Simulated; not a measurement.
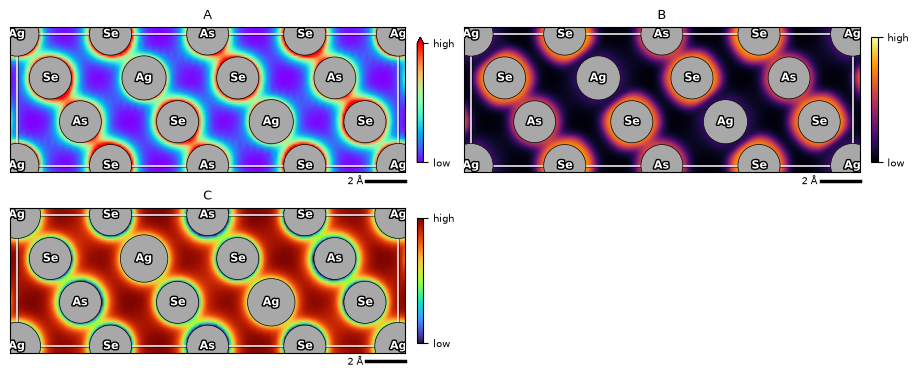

AgAsSe2: 3 fields on the (110) plane of the conventional cell, with unlabelled colour scales. Grey discs cover the atomic cores.

Space group R-3m; started from the measured structure prototype, which need not be the ambient phase.

Theory: DFT, r2SCAN, plane waves, PAW.

```
Ag As Se
1.0
     3.89474    0.00000    0.00000
    -1.94737    3.37294    0.00000
     0.00000    0.00000   19.58948
Ag As Se
3 3 6
Direct
  0.33333 0.66667 0.16667
  0.00000 0.00000 0.50000
  0.66667 0.33333 0.83333
  0.00000 0.00000 0.00000
  0.66667 0.33333 0.33333
  0.33333 0.66667 0.66667
  0.00000 0.00000 0.25449
  0.66667 0.33333 0.58783
  0.33333 0.66667 0.92116
  0.66667 0.33333 0.07884
  0.33333 0.66667 0.41217
  0.00000 0.00000 0.74551
```

> Match the panels to the quantities (electron localisation function, electrostatic potential energy of an electron and valence pseudo-density).

Panel A: valence pseudo-density. Panel B: electron localisation function. Panel C: electrostatic potential energy of an electron (low next to the atoms, rising into the space between them). From the grid: As–Se (2.73 Å): ρ is about 0.35 e/Å³ halfway; the ELF is about 0.55 at the midpoint. Ag–Se (2.83 Å): the density is about 0.25 e/Å³ at the midpoint; the ELF is about 0.25 at the midpoint and 0.15 at its lowest between the atoms.

The r2SCAN single point behind this (4 atoms in its input) took 36 s (wall time) on 2 threads (processor not recorded). The command was `dft run input.yaml --threads 2 --pin off --max-ram 2211MiB --backend cpu --events-out ev --progress --plain --runs-dir out`. The program was a development build.
